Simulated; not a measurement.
# Calculations on TlBr

### One mode

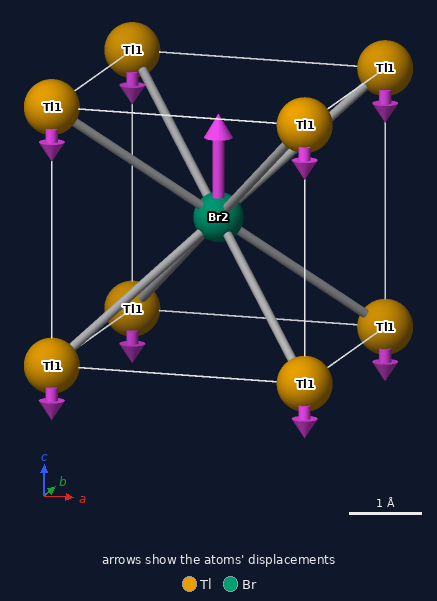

One vibrational mode of a crystal of TlBr relaxed at 8 GPa at the zone centre. Displacements are drawn as pink arrows; their common scale and sign are arbitrary. Style: ball-and-stick. Shown: the cell of the calculation, slightly off an axis.

These are results of DFT PBE+D3(BJ), scalar-relativistic, plane waves, PAW, not measurements.

Input file:
```yaml
crystal:
  lattice:
    - [3.7149315711, 0.0, 0.0]
    - [0.0, 3.7149315711, 0.0]
    - [0.0, 0.0, 3.7149315711]
  atoms:
    - { symbol: Tl, position: [0.0, 0.0, 0.0] }
    - { symbol: Br, position: [0.5, 0.5, 0.5] }
basis:
  ecutwfc: 420
kpoints:
  mp_grid: { grid: [8, 8, 8] }
hamiltonian:
  xc: pbe
  dispersion: d3bj
scf:
  occupations: { method: fixed }
output:
  eigenvalues: true
phonons:
  method: dfpt
  dielectric: true
  rigid_motions: translations
  eigenvectors: true
```

Run as
```bash
dft run input.yaml --threads 1 --pin off --max-ram 1228MiB --backend cpu --events-out ev --progress --plain --runs-dir out
```

Frequencies are those without the non-analytic (LO–TO) term.

What mode is this, and where does it lie in the spectrum?

This is the T₁u mode (triply degenerate; one member of the set is drawn) at 87 cm⁻¹, the only optical level, infrared-active by symmetry. The Br sublattice moves against the Tl sublattice, along c; the kinetic energy is shared as Br 72 %, Tl 28 %. Its infrared intensity is 6.6 (D/Å)²/amu for the set. The value is the transverse one; the longitudinal partner lies at 139 cm⁻¹.

### Softest mode

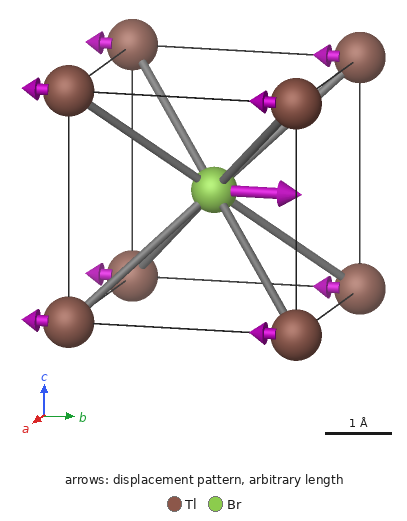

The lowest optical mode of solid TlBr relaxed at 15 GPa, space group Pm-3m (No. 221), at the zone centre. The purple arrows are the displacements of the atoms (eigenvector over the root of the mass), of arbitrary overall length and sign. Style: ball-and-stick. Shown: the cell of the calculation, slightly off an axis.

Computed with DFT PBE+D3(BJ), scalar-relativistic, plane waves, PAW. (plane-wave cutoff 420 eV; k-point mesh 10 × 10 × 10; occupations fixed; target pressure 15 GPa; no spin polarisation)

Frequencies are those without the non-analytic (LO–TO) term.

Question: Is the structure stable against all modes at this point?

Answer: Yes: this softest mode has a real frequency, and so have all others here. That speaks for this wave vector alone: the rest of the zone isn't judged here. This is the T₁u mode (triply degenerate; one member of the set is drawn) at 13.6 meV, the only optical level, infrared-active by symmetry. The Br sublattice moves against the Tl sublattice, along b; the kinetic energy is shared as Br 72 %, Tl 28 %. Its infrared intensity is 7.4 (D/Å)²/amu for the set. The value is the transverse one; the longitudinal partner lies at 156 cm⁻¹.

### Softest mode

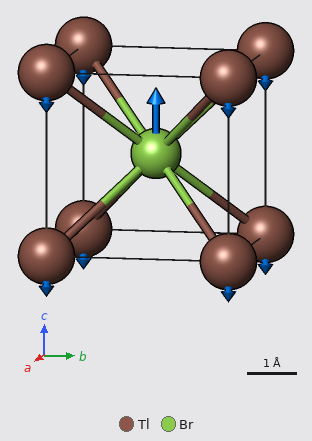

The lowest optical mode of a crystal of TlBr relaxed at 3 GPa, space group Pm-3m (No. 221), at the zone centre. The blue arrows are the displacements of the atoms (eigenvector over the root of the mass), of arbitrary overall length and sign. A ball-and-stick model of the cell of the calculation, seen slightly off an axis.

Method: DFT PBE+D3(BJ), scalar-relativistic, plane waves, PAW. Set-up: plane-wave cutoff 420 eV; k-point mesh 8 × 8 × 8; occupations fixed; target pressure 3 GPa; no spin polarisation.

Frequencies are those without the non-analytic (LO–TO) term.

> Is this crystal at a minimum with respect to the drawn distortion?

Yes: this softest mode has a real frequency, and so have all others here. That speaks for this wave vector alone: the rest of the zone isn't judged here. This is the T₁u mode (triply degenerate; one member of the set is drawn) at 64 cm⁻¹, the only optical level, infrared-active by symmetry. The Br sublattice moves against the Tl sublattice, along c; the kinetic energy is shared as Br 72 %, Tl 28 %. Its infrared intensity is 5.9 (D/Å)²/amu for the set. The value is the transverse one; the longitudinal partner lies at 122 cm⁻¹.

Cost: 3 timed runs behind this (PBE+D3(BJ) phonon) needed 68 to 99 s of wall time each, on one thread of Arm Neoverse N1. The hosts were shared, and the program was a development build.
